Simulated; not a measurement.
# Cs$_{2}$NaLuCl$_{6}$: what the electrons do

Space group Fm-3m. The cell comes from a database of computed structures, not from a measurement.

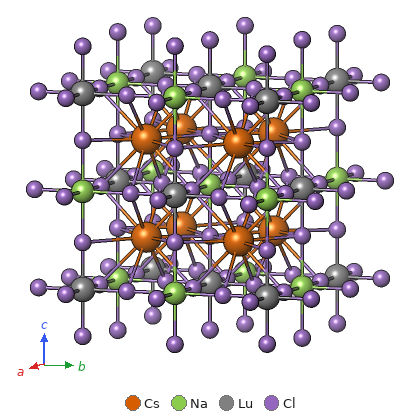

The conventional cell.

Input

```
crystal:
  lattice:
    - [0.0, 5.409423, 5.409423]
    - [5.409423, 0.0, 5.409423]
    - [5.409423, 5.409423, 0.0]
  atoms:
    - { symbol: Cs, position: [0.75, 0.75, 0.75] }
    - { symbol: Cs, position: [0.25, 0.25, 0.25] }
    - { symbol: Na, position: [0.5, 0.5, 0.5] }
    - { symbol: Lu, position: [0.0, 0.0, 0.0] }
    - { symbol: Cl, position: [0.760587, 0.239413, 0.239413] }
    - { symbol: Cl, position: [0.239413, 0.239413, 0.760587] }
    - { symbol: Cl, position: [0.239413, 0.760587, 0.760587] }
    - { symbol: Cl, position: [0.239413, 0.760587, 0.239413] }
    - { symbol: Cl, position: [0.760587, 0.239413, 0.760587] }
    - { symbol: Cl, position: [0.760587, 0.760587, 0.239413] }
basis:
  ecutwfc: 500
  fft_grid_basis: typed
kpoints:
  mp_grid: { grid: [4, 4, 4] }
hamiltonian:
  xc: pbe
  pseudopotentials: { kind: paw }
scf:
  occupations: { method: gaussian, width: 0.05 }
output:
  forces: true
  stress: true
  eigenvalues: true
  bader: true
  write_density: true
  volumetric_format: npy
  elf: true
```

Launched as:

```sh
dft run input.yaml --threads 2 --pin off --max-ram 4096MiB --backend cpu --events-out ev --progress --plain --runs-dir out
```

The picture shows the conventional cell (a = 10.82 Å, b = 10.82 Å, c = 10.82 Å, α = 90.00°, β = 90.00°, γ = 90.00°).

Theory: DFT PBE, scalar-relativistic, plane waves, PAW.

Core electrons are frozen (PAW), so the maps are meaningful between the atoms, not at the nuclei.

### 1. Bonding charge

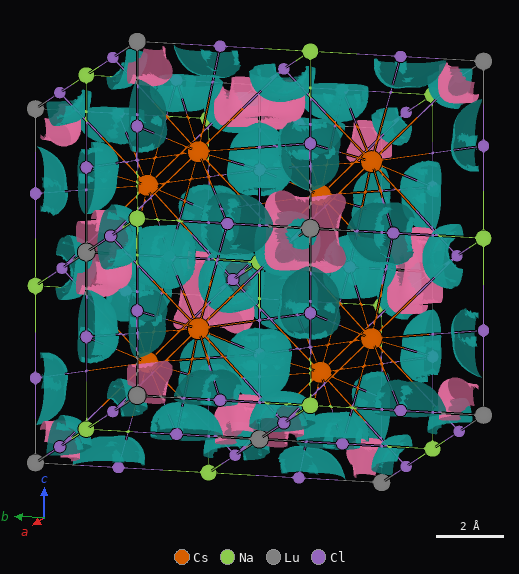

*Density of the crystal less the sum of free-atom densities: teal surfaces at +0.03 and pink ones at −0.03 e/Å³, in the conventional cell seen at an oblique angle (the regions close to the nuclei are left out). Cores are masked to 1.0 Å (Cs), 1.0 Å (Na), 1.0 Å (Lu) and 0.7 Å (Cl).*

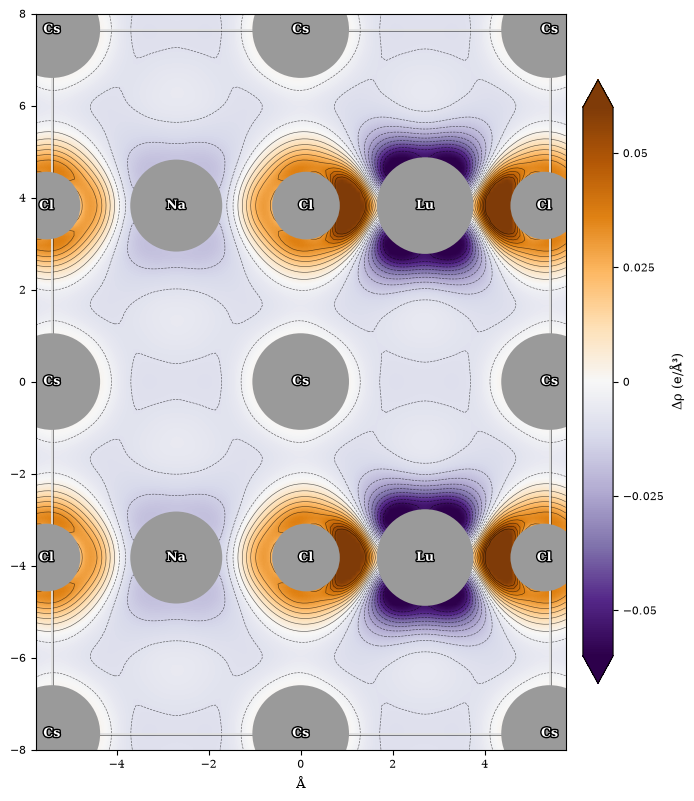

Also shown: a map on the (101) plane of the conventional cell, with grey discs over the atomic cores.

What does the deformation density say about the bonding?

Answer. Cl–Lu (2.59 Å): Δρ is +0.05 e/Å³ at the midpoint.
- Cl–Na (2.82 Å): Δρ is +0.007 e/Å³ at the midpoint, so little or no bond charge builds up halfway.
- Over the whole cell, outside the masked cores, the largest gain, 0.11 e/Å³, lies 0.9 Å from a chlorine nucleus, and the largest loss, 0.06 e/Å³, lies 1.2 Å from a lutetium nucleus.
- The rearranged charge, half the integral of |Δρ|, is about 0.18 e an atom.
- Bader charges: Cs +0.88, Na +0.88, Lu +2.07 and Cl −0.79 e.

### 2. One group of states

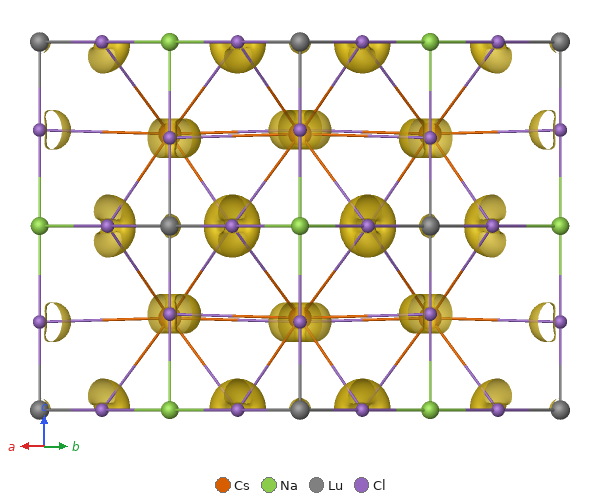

Density of the Kohn–Sham states from −0.6 to 0.0 eV about the valence-band maximum (the top of the valence band), scaled to one electron a cell: yellow surface at 0.02 1/Å³, in the conventional cell seen along [110].

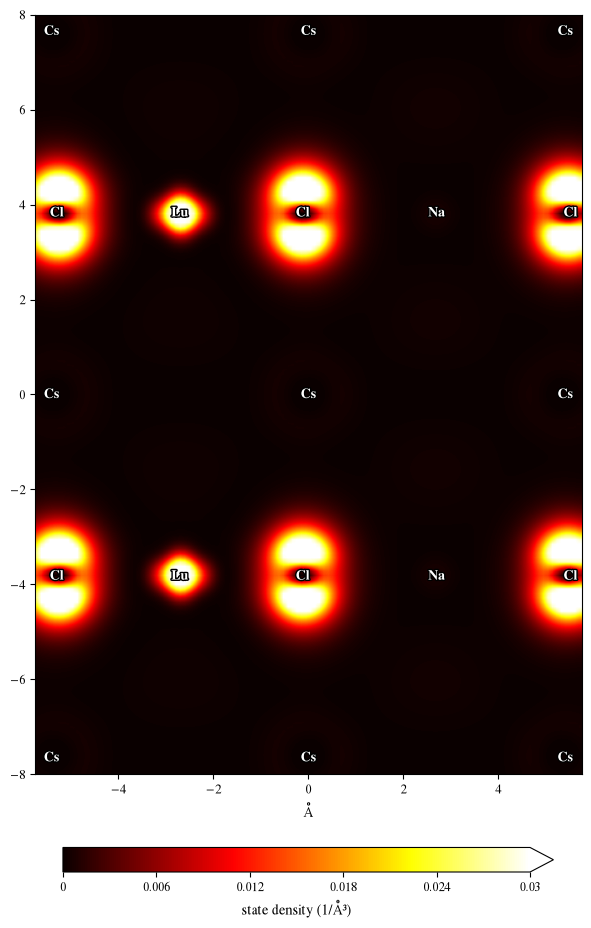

Second picture: a map on the (011) plane of the conventional cell.

Which atoms and orbitals make up these states?

Answer. Projected on a minimal set of atomic orbitals (Löwdin), they are Cl 3p (over 95 %). In space (atomic cells sized by Bader volumes) the density divides as Cl over 95 %, Cs little, Lu little and Na little.

### 3. Change of volume

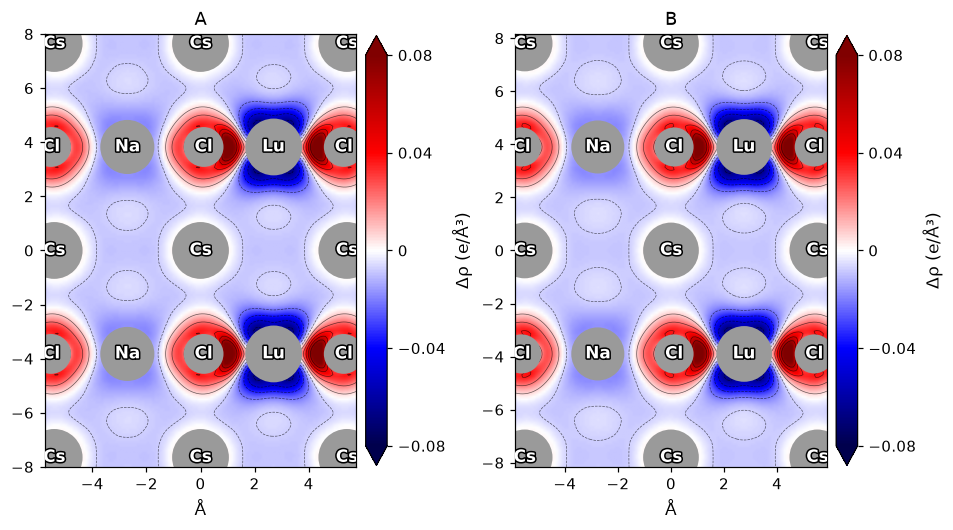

Cs$_{2}$NaLuCl$_{6}$: deformation density on the (011) plane of the conventional cell at two volumes, with the same fractional coordinates and one colour scale. Grey discs cover the cores. Panel B has 106 % of the volume of panel A.

What changes between the database cell and the scaled one?

Answer. From A to B, Cl–Lu goes from 2.59 to 2.64 Å, and Δρ at its midpoint from +0.054 to +0.050 e/Å³.
- From A to B, Cl–Na goes from 2.82 to 2.87 Å, and Δρ at its midpoint from +0.007 to +0.006 e/Å³.
- The pressure is 0.2 GPa in A and −1.2 GPa in B.
- Bader charges in A: Cs +0.88, Na +0.88, Lu +2.07 and Cl −0.79 e; in B: Cs +0.89, Na +0.89, Lu +2.09 and Cl −0.79 e.
- The rearranged charge is 0.18 e an atom in A and 0.19 e in B.

### 4. Doping

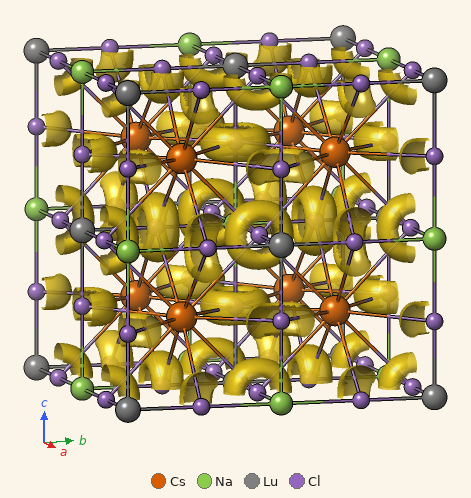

Where the hole sits when 0.25 electron is taken from the 10-atom cell of the calculation (uniform compensating background, atoms fixed); the change of density for each carrier, counted positive where the carrier is: yellow surfaces at +0.01, none at −0.01 1/Å³, in the conventional cell seen slightly off an axis (the regions close to the nuclei are left out). Cores are masked to 1.0 Å (Cs), 1.0 Å (Na), 1.0 Å (Lu) and 0.7 Å (Cl).

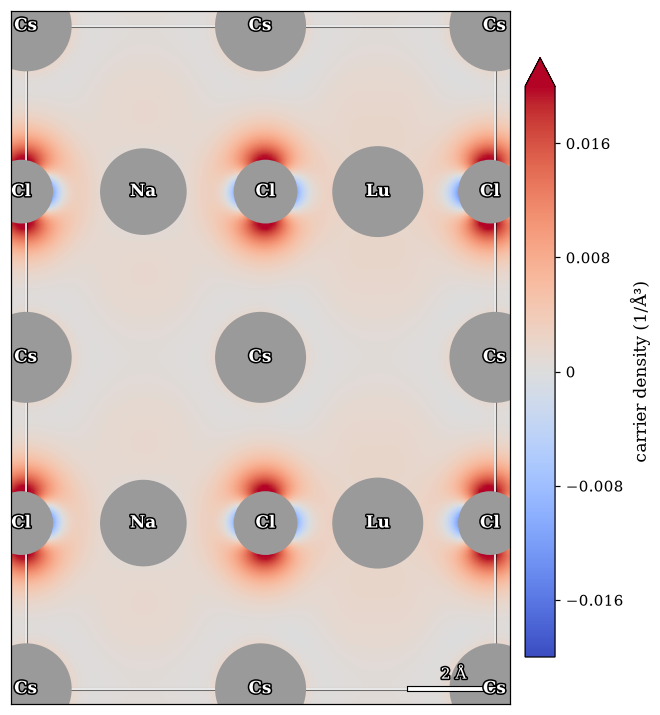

Also shown: a map on the (101) plane of the conventional cell, with grey discs over the atomic cores.

Describe the change of density.

Answer. Summed over atomic cells sized by the Bader volumes, the hole divides as Cl about 90 %, Cs about 10 %, Lu little and Na little; the most favoured element is Cl, which fills 65 % of the volume.
- Over the whole cell, outside the cores, it is densest at the edge of the masked core of Cl.
- The counter-flow of charge adds up to under 0.1 e for each carrier.
- These are shares of the net change, screening included; the states that take the carrier can be more concentrated.

### 5. Putting it together

The hole favours Cl (90 % of it on 65 % of the volume), in line with the top of the valence band, which is mainly Cl 3p. A carrier enters the states at the band edge, and screening then spreads part of it over the cell. The two pressures give a mean stiffness −ΔP/Δln V of about 24 GPa over this range, with the atoms held at their fractional positions.

Cost: 4 timed runs behind this (inputs of 10 atoms) took 20 to 60 s of wall time each, on 2 threads of Arm Neoverse N1. The hosts were shared, so the times are rough. The program was a development build.
